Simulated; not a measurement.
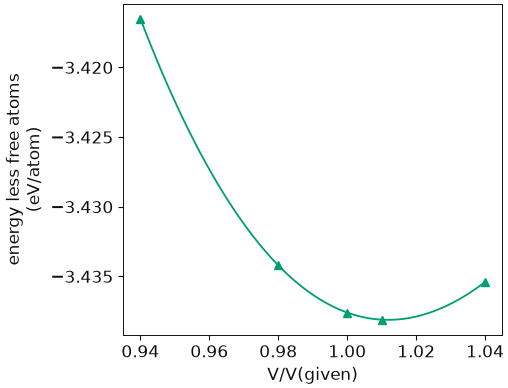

The plot gives the computed energy less free atoms against V/V(given).

Method: periodic Kohn-Sham DFT of a crystal at fixed atoms, scaled to the stated factor times the given cell; pressure positive in compression, energy less spherical unpolarised free atoms. Level: PBEsol.

### For which of these solids was it computed?
A. ZnPt₃, Pm-3m (No. 221), 14.8 Å³/atom
B. LiIn, Fd-3m (No. 227), 19.5 Å³/atom
C. MgTe, P6_3mc (No. 186), 33.0 Å³/atom

C, MgTe: energy less free atoms from −3.4381 eV/atom to −3.4165 eV/atom, V0 33.39 Å³/atom, B0 35.6 GPa. The others give: LiIn, energy less free atoms from −2.7665 eV/atom to −2.7584 eV/atom; ZnPt₃, energy less free atoms from −5.9427 eV/atom to −5.9127 eV/atom, V0 14.54 Å³/atom, B0 246 GPa.

For MgTe, limits of the calculation: no spin-orbit coupling on heavy atoms; the atomic fractions, and in a volume scan the shape, are frozen while scaling, which makes layered, chain and framework solids too stiff.

For ZnPt₃, limits of the calculation: no spin-orbit coupling on heavy atoms.

Timing: 14 timed runs behind this (inputs of 4 atoms) needed 17 s to 2.7 min of wall time each (median 65 s), on one thread of various Arm Neoverse and Intel Xeon processors. The hosts were shared, and the program was a development build.
